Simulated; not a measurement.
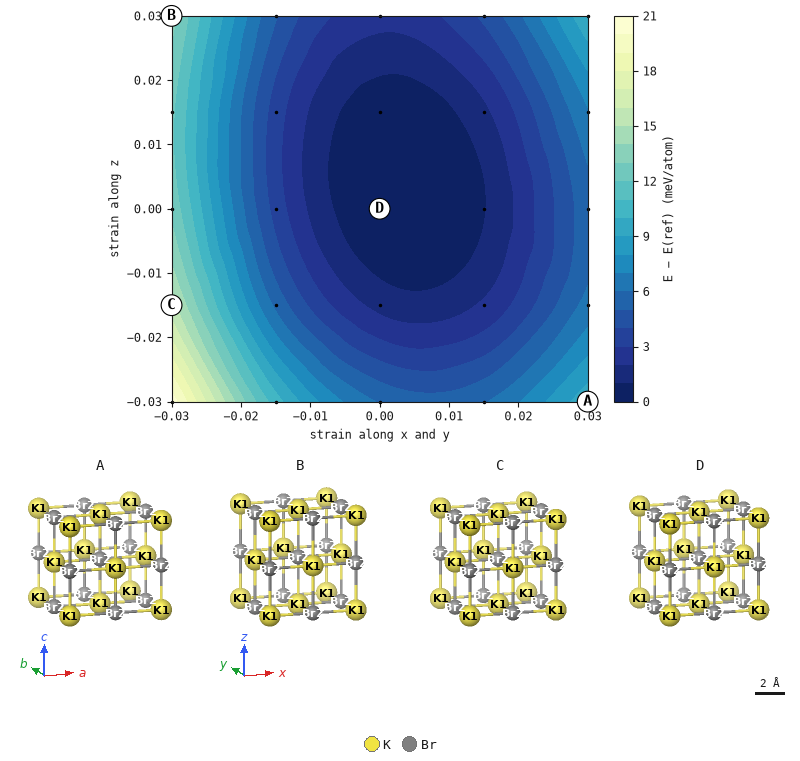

Solid KBr (Fm-3m): the cell is strained equally along x and y and separately along z, with the atoms kept at their fractional coordinates. x, y and z are the Cartesian axes of the input. The map is interpolated between the computed points (dots). The lettered frames are marked on it. Style: ball-and-stick. Shown: the conventional cell (4 times the calculation's cell), slightly off an axis. Lengths and directions refer to the drawn axes.

The calculation used an electronic-structure code, DFT r2SCAN, scalar-relativistic, plane waves, PAW. Set-up: plane-wave cutoff 500 eV; k-point mesh 6 × 6 × 6; occupations gaussian; smearing width 0.05 eV; no spin polarisation. Energies (free energies at the smearing named) are counted from the cell as listed in its source, which wasn't relaxed.

> Where is the lowest point of the map, and what else does it tell?

In pairs of (strain along x and y; strain along z): the lowest computed point lies at (0.000, 0.000) (0.0 meV/atom), the highest at (−0.030, −0.030) (20.5 meV/atom). The valley is tilted: raising the in-plane strain is made harder by raising the strain along z. Over the ranges scanned the energy rises more along the first axis, the in-plane strain. The pressure runs from −1.0 GPa at (0.030, 0.030) to 2.1 GPa at (−0.030, −0.030). The frames lie at A (0.030, −0.030): 9.6 meV/atom, B (−0.030, 0.030): 13.4 meV/atom, C (−0.030, −0.015): 15.4 meV/atom, D (0.000, 0.000): 0.0 meV/atom.

Cost: 25 of the runs behind this (r2SCAN single point; inputs of 2 atoms) took 3.1 to 6.9 s of wall time each (median 4.9 s), on one thread of Arm Neoverse N1 or Arm Neoverse V1. Launch command of the longest: `dft run input.yaml --threads 1 --pin off --max-ram 1228MiB --backend cpu --events-out ev --progress --plain --runs-dir out`. The hosts were shared with other jobs. The program was a development build.
